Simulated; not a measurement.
Single-point calculation of AlMo$_{11}$Te$_{24}$ (part 2 of 2)

AlMo$_{11}$Te$_{24}$ (defect cell, 36 atoms in the cell); DFT PBE, scalar-relativistic, plane waves, PAW, spin-polarised; cutoff 420 eV, 2×1×1 k-mesh, Gaussian smearing of 0.05 eV, collinear spins. The structure derives from an entry of the Crystallography Open Database.

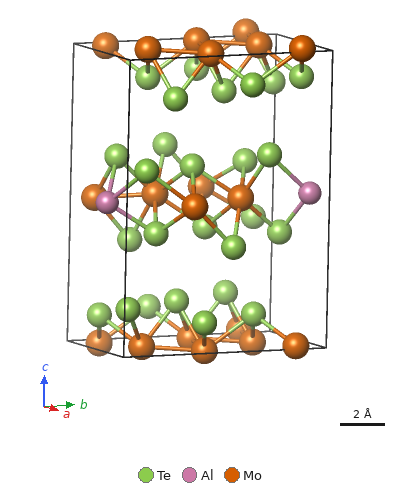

Fig. 1: The input geometry (ball-and-stick view of the cell of the calculation, seen slightly off an axis). An atom can appear more than once, as a periodic image.

## Output, continued
```
  k-point 0 ↑: bands = ["-48.8521", "-48.8423", "-48.8243", "-48.8202", "-48.8164", "-48.8024", "-48.7875", "-48.7868", "-48.7866", "-48.7709", ... 116 levels left out ..., "-24.3900", "-24.3873", "-24.3395", "-24.3285", "-24.3107", "-23.1506", "-23.1168", "-23.1125", "-23.1073", "-23.1059", "-23.1020", "-23.0919", "-23.0710", "-23.0030", "-23.0011", "-22.9868", "-22.9637", "-22.9570", "-22.9449", "-22.9291", "-22.9127", "-22.9050", "-22.8932", "-22.8731", "-22.8718", "-22.8688", "-22.8360", "-22.8253", "-22.7956",
      "-22.7714", "-22.7566", "-22.7508", "-22.7399", "-22.6762", "-22.6691", "-22.6649", "-22.6508", "-22.6157", "-0.9338", "-0.5652", "-0.0874", "0.4583", "0.4790", "0.5384", "0.7367", "0.7819", "0.8849", "0.9360", "0.9490", "1.0527", "1.0924", "1.1244", "1.1595", "1.2074", "1.2455", "1.3161", "1.3781", "1.4239", "1.5181", "1.6540", "1.7225", "1.7576", "5.8090", "6.4382", "6.6080", "6.8490", "6.8795", "7.0318", "7.0485",
      "7.0631", "7.2720", "7.3678", "7.4253", "7.4536", "7.5435", "7.5925", "7.6321", "7.7341", "7.7596", "7.8097", "7.8613", "7.9648", "7.9961", "8.0947", "8.1686", "8.2642", "8.2679", "8.3157", "8.4220", "8.5391", "8.6052", "8.6514", "8.7455", "8.8660", "8.9288", "9.0004", "9.1308", "9.2272", "9.3049", "9.3438", "9.3866", "9.4478", "9.5286", "9.5732", "9.7198", "9.7594", "9.8087", "9.8489", "9.9333",
      "9.9830", "10.0145", "10.1649", "10.2020", "10.2484", "10.3032", "10.3756", "10.4136", "10.4427", "10.4686", "10.5155", "10.5315", "10.5779", "10.6314", "10.6746", "10.6798", "10.8115", "10.8461", "10.8998", "10.9314", "10.9760", "11.0184", "11.1085", "11.1641", "11.2407", "11.2845", "11.3105", "11.4647", "11.5190", "11.5785", "11.6859", "11.7035", "11.8096", "12.1689", "12.2364", "12.4264", "12.5835", "12.7622", "12.8157", "12.8986",
      "12.9618", "13.0413", "13.1791", "13.2382", "13.2854", "13.3698", "13.4398", "13.4961", "13.5101", "13.6553", "13.6830", "13.6993", "13.8161", "13.8469", "13.9323", "14.0191", "14.1487", "14.2120", "14.2628", "14.3624", "14.4048", "14.4568", "14.5153", "14.6011", "14.6399", "14.6504", "14.7905", "14.8884", "14.9718", "15.0284", "15.0593", "15.2137", "15.3029", "15.3467", "15.3885", "15.4000", "15.4072", "15.4950", "15.5715", "15.6489",
      "15.7974", "16.4791", "16.7736", "16.8233", "16.8901", "17.0588", "17.2297", "17.3691", "17.3853", "17.5249", "17.6304"]
  k-point 1 ↑: bands = ["-48.8520", "-48.8389", "-48.8330", "-48.8202", "-48.8057", "-48.8023", "-48.7979", "-48.7868", "-48.7809", "-48.7715", ... 116 levels left out ..., "-24.3903", "-24.3874", "-24.3393", "-24.3288", "-24.3107", "-23.1452", "-23.1303", "-23.1182", "-23.1152", "-23.0862", "-23.0835", "-23.0649", "-23.0417", "-23.0351", "-22.9948", "-22.9818", "-22.9584", "-22.9523", "-22.9448", "-22.9383", "-22.9311", "-22.8923", "-22.8866", "-22.8791", "-22.8736", "-22.8516", "-22.8488", "-22.8382", "-22.7829",
      "-22.7778", "-22.7720", "-22.7432", "-22.7305", "-22.7030", "-22.6691", "-22.6638", "-22.6578", "-22.6250", "-0.3230", "-0.2844", "0.0256", "0.0613", "0.3059", "0.4025", "0.4929", "0.5536", "0.6886", "0.7176", "0.8309", "0.8791", "1.1268", "1.1786", "1.2041", "1.2309", "1.4057", "1.4204", "1.4426", "1.4651", "1.5526", "1.5704", "1.6408", "1.6512", "6.2409", "6.7754", "6.9785", "7.0631", "7.1561", "7.2071", "7.2626",
      "7.3071", "7.3850", "7.4087", "7.4464", "7.5508", "7.6189", "7.6769", "7.7024", "7.7524", "7.8361", "7.9406", "7.9737", "8.0416", "8.2376", "8.2508", "8.2901", "8.3630", "8.3749", "8.4801", "8.5091", "8.6055", "8.7147", "8.7883", "8.8795", "8.9157", "9.1057", "9.1150", "9.1724", "9.2039", "9.2947", "9.3686", "9.4590", "9.4760", "9.5371", "9.5835", "9.6158", "9.6374", "9.6774", "9.7128", "9.7450",
      "9.7689", "9.8142", "9.8830", "10.0095", "10.0683", "10.1325", "10.2401", "10.2945", "10.3120", "10.3601", "10.4201", "10.4882", "10.5298", "10.5785", "10.5860", "10.6419", "10.6792", "10.6903", "10.7181", "10.7474", "10.8320", "10.8510", "10.8791", "10.8951", "11.0374", "11.0640", "11.1168", "11.2327", "11.2483", "11.3460", "11.4647", "11.5825", "11.6897", "11.7370", "11.8657", "11.9929", "12.3424", "12.4340", "12.5673", "12.7145",
      "12.8103", "12.9976", "13.0376", "13.1612", "13.3437", "13.3726", "13.4130", "13.4890", "13.5674", "13.5963", "13.6589", "13.6855", "13.7776", "13.8209", "13.8455", "13.8967", "13.9379", "13.9593", "14.0087", "14.1250", "14.1704", "14.2891", "14.3618", "14.3828", "14.4300", "14.4930", "14.5404", "14.6103", "14.7018", "14.8874", "14.9153", "14.9744", "15.1791", "15.4338", "15.4766", "15.5550", "15.5942", "15.6314", "15.6902", "15.7368",
      "15.8033", "16.5513", "16.9514", "17.0647", "17.2261", "17.3383", "17.5183", "17.5858", "17.7478", "17.9051", "18.0515"]
  k-point 0 ↓: bands = ["-48.8521", "-48.8423", "-48.8243", "-48.8201", "-48.8164", "-48.8024", "-48.7875", "-48.7868", "-48.7866", "-48.7709", ... 116 levels left out ..., "-24.3900", "-24.3873", "-24.3395", "-24.3285", "-24.3107", "-23.1506", "-23.1168", "-23.1125", "-23.1073", "-23.1059", "-23.1020", "-23.0919", "-23.0710", "-23.0030", "-23.0011", "-22.9868", "-22.9636", "-22.9570", "-22.9449", "-22.9291", "-22.9127", "-22.9050", "-22.8932", "-22.8731", "-22.8718", "-22.8688", "-22.8360", "-22.8253", "-22.7956",
      "-22.7714", "-22.7566", "-22.7507", "-22.7399", "-22.6762", "-22.6691", "-22.6649", "-22.6508", "-22.6156", "-0.9338", "-0.5652", "-0.0874", "0.4583", "0.4790", "0.5384", "0.7367", "0.7819", "0.8849", "0.9360", "0.9490", "1.0527", "1.0924", "1.1244", "1.1595", "1.2074", "1.2455", "1.3161", "1.3781", "1.4239", "1.5181", "1.6540", "1.7225", "1.7576", "5.8090", "6.4382", "6.6080", "6.8490", "6.8795", "7.0318", "7.0485",
      "7.0631", "7.2720", "7.3678", "7.4253", "7.4536", "7.5435", "7.5925", "7.6321", "7.7341", "7.7596", "7.8097", "7.8613", "7.9648", "7.9961", "8.0947", "8.1686", "8.2642", "8.2679", "8.3157", "8.4220", "8.5391", "8.6052", "8.6514", "8.7455", "8.8660", "8.9288", "9.0004", "9.1308", "9.2272", "9.3049", "9.3438", "9.3866", "9.4479", "9.5286", "9.5732", "9.7198", "9.7594", "9.8087", "9.8489", "9.9333",
      "9.9830", "10.0145", "10.1649", "10.2020", "10.2484", "10.3032", "10.3756", "10.4136", "10.4427", "10.4686", "10.5155", "10.5315", "10.5779", "10.6314", "10.6746", "10.6798", "10.8115", "10.8461", "10.8998", "10.9314", "10.9760", "11.0184", "11.1086", "11.1641", "11.2407", "11.2845", "11.3105", "11.4647", "11.5190", "11.5785", "11.6859", "11.7035", "11.8096", "12.1689", "12.2364", "12.4264", "12.5835", "12.7622", "12.8157", "12.8986",
      "12.9618", "13.0413", "13.1791", "13.2382", "13.2854", "13.3699", "13.4398", "13.4962", "13.5101", "13.6553", "13.6830", "13.6993", "13.8161", "13.8469", "13.9323", "14.0192", "14.1487", "14.2120", "14.2628", "14.3624", "14.4048", "14.4568", "14.5153", "14.6011", "14.6399", "14.6504", "14.7905", "14.8884", "14.9718", "15.0284", "15.0593", "15.2137", "15.3029", "15.3467", "15.3885", "15.4000", "15.4072", "15.4950", "15.5715", "15.6489",
      "15.7975", "16.4791", "16.7736", "16.8233", "16.8901", "17.0588", "17.2297", "17.3691", "17.3853", "17.5249", "17.6304"]
  k-point 1 ↓: bands = ["-48.8520", "-48.8389", "-48.8330", "-48.8202", "-48.8057", "-48.8023", "-48.7979", "-48.7868", "-48.7809", "-48.7715", ... 116 levels left out ..., "-24.3903", "-24.3874", "-24.3393", "-24.3288", "-24.3107", "-23.1452", "-23.1303", "-23.1182", "-23.1152", "-23.0862", "-23.0835", "-23.0649", "-23.0417", "-23.0351", "-22.9947", "-22.9817", "-22.9584", "-22.9523", "-22.9448", "-22.9383", "-22.9311", "-22.8923", "-22.8866", "-22.8791", "-22.8736", "-22.8516", "-22.8488", "-22.8381", "-22.7829",
      "-22.7778", "-22.7720", "-22.7432", "-22.7305", "-22.7030", "-22.6691", "-22.6638", "-22.6578", "-22.6249", "-0.3230", "-0.2844", "0.0256", "0.0613", "0.3059", "0.4025", "0.4929", "0.5536", "0.6886", "0.7176", "0.8309", "0.8791", "1.1268", "1.1786", "1.2041", "1.2309", "1.4057", "1.4204", "1.4426", "1.4651", "1.5526", "1.5704", "1.6408", "1.6512", "6.2409", "6.7754", "6.9785", "7.0631", "7.1561", "7.2071", "7.2626",
      "7.3071", "7.3851", "7.4087", "7.4464", "7.5508", "7.6189", "7.6769", "7.7024", "7.7524", "7.8361", "7.9406", "7.9737", "8.0416", "8.2376", "8.2508", "8.2901", "8.3630", "8.3749", "8.4801", "8.5091", "8.6055", "8.7147", "8.7883", "8.8795", "8.9157", "9.1057", "9.1150", "9.1724", "9.2039", "9.2947", "9.3686", "9.4590", "9.4760", "9.5371", "9.5835", "9.6158", "9.6374", "9.6774", "9.7128", "9.7450",
      "9.7689", "9.8142", "9.8830", "10.0095", "10.0683", "10.1325", "10.2401", "10.2945", "10.3120", "10.3601", "10.4201", "10.4882", "10.5298", "10.5785", "10.5860", "10.6419", "10.6792", "10.6903", "10.7181", "10.7474", "10.8320", "10.8510", "10.8791", "10.8951", "11.0374", "11.0640", "11.1168", "11.2327", "11.2483", "11.3460", "11.4647", "11.5825", "11.6897", "11.7370", "11.8657", "11.9929", "12.3425", "12.4341", "12.5673", "12.7145",
      "12.8103", "12.9976", "13.0376", "13.1612", "13.3437", "13.3726", "13.4130", "13.4890", "13.5674", "13.5963", "13.6589", "13.6855", "13.7776", "13.8209", "13.8455", "13.8967", "13.9379", "13.9593", "14.0087", "14.1250", "14.1704", "14.2891", "14.3618", "14.3828", "14.4300", "14.4930", "14.5404", "14.6103", "14.7018", "14.8874", "14.9153", "14.9744", "15.1792", "15.4338", "15.4766", "15.5550", "15.5942", "15.6314", "15.6902", "15.7368",
      "15.8033", "16.5513", "16.9514", "17.0647", "17.2261", "17.3383", "17.5183", "17.5858", "17.7478", "17.9051", "18.0515"]
--- Löwdin populations: 36 sites ---
  site symbol       q [e]    m [muB]
     0     Te     15.9211    -0.0000
     1     Te     15.8542    -0.0000
     2     Te     15.8459    -0.0000
     3     Te     15.8734     0.0000
     4     Te     15.8598     0.0000
     5     Te     15.8903    -0.0000
     6     Te     15.9405    -0.0000
     7     Te     15.9335     0.0000
     8     Te     15.9602     0.0000
     9     Te     15.9477     0.0000
    10     Te     15.9499     0.0000
    11     Te     15.9496     0.0000
    12     Te     15.8711     0.0000
    13     Te     15.8596     0.0000
    14     Te     15.8698     0.0000
    15     Te     15.8745     0.0000
    16     Te     15.8699     0.0000
    17     Te     15.8632     0.0000
    18     Te     15.9524    -0.0000
    19     Te     15.9092    -0.0000
    20     Te     15.9817     0.0000
    21     Te     16.0364    -0.0000
    22     Te     15.9082    -0.0000
    23     Te     15.8888    -0.0000
    24     Al      3.0096    -0.0000
    25     Mo     13.9792    -0.0000
    26     Mo     13.9753    -0.0000
    27     Mo     13.9771     0.0001
    28     Mo     13.9954    -0.0000
    29     Mo     13.9664     0.0000
    30     Mo     13.9940    -0.0000
    31     Mo     13.9975     0.0000
    32     Mo     14.0003     0.0000
    33     Mo     13.9941     0.0000
    34     Mo     14.0031     0.0000
    35     Mo     13.9952    -0.0000
  spilling = 0.004255 (of n_electrons = 541.000000)
--- Bader charges: 36 sites ---
  site symbol  charge [e]  shift [e]    m [muB]
     0     Te     -0.5661     0.0003     0.0000
     1     Te     -0.2526     0.0004     0.0000
     2     Te     -0.2463     0.0004     0.0000
     3     Te     -0.4655     0.0003     0.0000
     4     Te     -0.2648     0.0004     0.0000
     5     Te     -0.5034     0.0002     0.0000
     6     Te     -0.2908     0.0001     0.0000
     7     Te     -0.2865     0.0001     0.0000
     8     Te     -0.3006     0.0001     0.0000
     9     Te     -0.2959     0.0001     0.0000
    10     Te     -0.2993     0.0001     0.0000
    11     Te     -0.2966     0.0001     0.0000
    12     Te     -0.2695     0.0004     0.0000
    13     Te     -0.2657     0.0004     0.0000
    14     Te     -0.2683     0.0004     0.0000
    15     Te     -0.2725     0.0004     0.0000
    16     Te     -0.2701     0.0004     0.0000
    17     Te     -0.2686     0.0004     0.0000
    18     Te     -0.5038     0.0005     0.0000
    19     Te     -0.2661     0.0002     0.0000
    20     Te     -0.5233     0.0005     0.0000
    21     Te     -0.3332     0.0001     0.0000
    22     Te     -0.2749     0.0002     0.0000
    23     Te     -0.3913     0.0007     0.0000
    24     Al      1.7713     0.0036     0.0000
    25     Mo      0.5541     0.0005     0.0000
    26     Mo      0.5523     0.0005     0.0000
    27     Mo      0.5939     0.0006     0.0001
    28     Mo      0.5322     0.0005     0.0000
    29     Mo      0.6005     0.0006     0.0000
    30     Mo      0.5661     0.0005     0.0000
    31     Mo      0.5623     0.0005     0.0000
    32     Mo      0.5573     0.0005     0.0000
    33     Mo      0.5661     0.0005     0.0000
    34     Mo      0.5553     0.0005     0.0000
    35     Mo      0.5642     0.0005     0.0000
  estimated error of the sums over rays = 5.6e-4 e
```

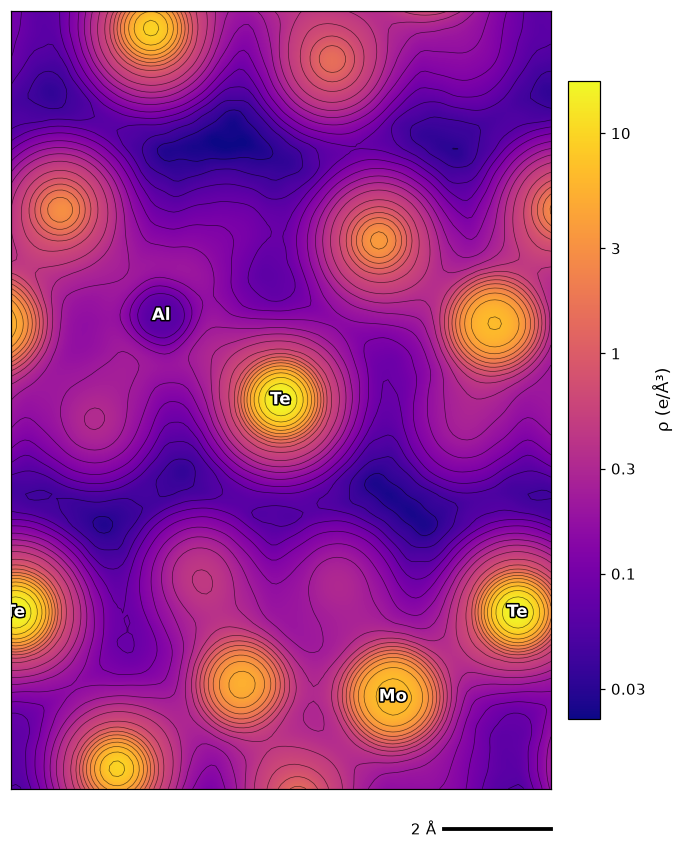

Fig. 2: Valence pseudo-density on the (100) plane of the calculation cell. Atoms in the plane: Te, Al and Mo. Al–Te (2.74 Å): ρ is about 0.36 e/Å³ halfway. Away from the nuclei the density in this plane falls to 0.02 e/Å³ at its lowest. The fields are those of the smooth PAW valence density.

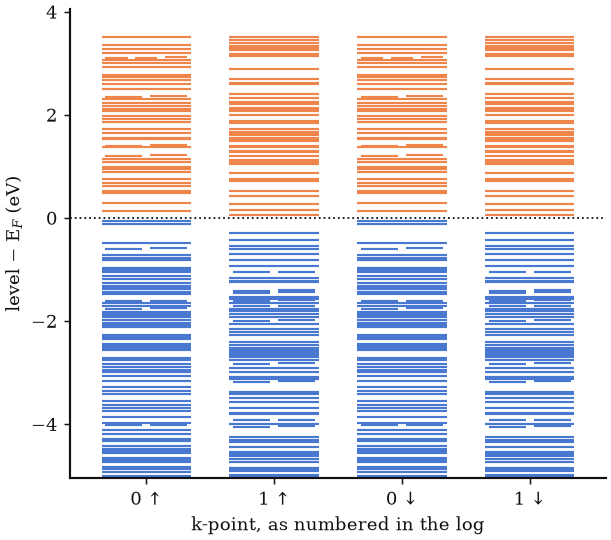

Fig. 3: Kohn–Sham levels near the Fermi level (dotted) at the few k-points that the log prints; levels within 0.02 eV of each other stand side by side. The system is metallic on the full mesh.

The run behind this (36 atoms in its input) took 68 s (wall time) on 8 threads of Arm Neoverse V2, with a peak memory of 4.5 GiB. Launch command: `dft run input.yaml --threads 8 --pin off --max-ram 16384MiB --backend cpu --events-out ev --progress --plain --runs-dir out`. The host was shared, so the time is rough. The program was a development build.
